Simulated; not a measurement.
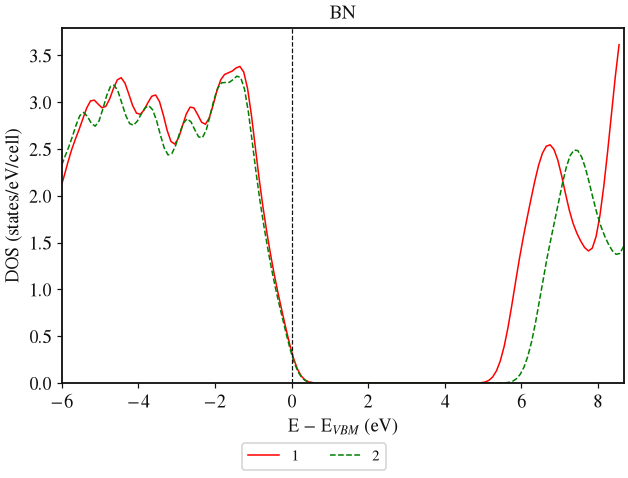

Total densities of states of BN, space group Pnma (No. 62), 8 atoms in the cell (a = 4.88 Å, b = 2.59 Å, c = 4.29 Å, α = 90.00°, β = 90.00°, γ = 90.00°), by two methods on the same cell. The DOS curves are built from the levels of the k mesh with Gaussians 0.55 eV wide, which also blur the band edges; ripples of that width can come from the mesh. Each is counted from its own valence-band top.

**Which curve is which? The methods: r2SCAN, LDA.**

1 is LDA; 2 is r2SCAN. LDA gives a gap of 5.52 eV and r2SCAN gives a gap of 6.18 eV.

Settings. LDA: all-electron LAPW, no spin polarisation, no spin-orbit coupling, 6×10×6 k mesh, Fermi-Dirac smearing of 0.05 eV. r2SCAN: all-electron LAPW, no spin polarisation, no spin-orbit coupling, 6×10×6 k mesh, Fermi-Dirac smearing of 0.05 eV.

Gaps are the smallest over all k points computed. The cell is at −5 GPa in r2SCAN and −12 GPa in LDA. LDA, GGA and most meta-GGA functionals understate gaps. The usual form of BN is layered hexagonal.

Wall times with 8 atoms in the input: LDA band structure, 92 s; r2SCAN band structure, 1.7 min. They ran on 4 threads of Intel Xeon at 2.5 GHz (Skylake/Cascade Lake). This isn't a like-for-like benchmark. The hosts were shared, and the program was a development build.
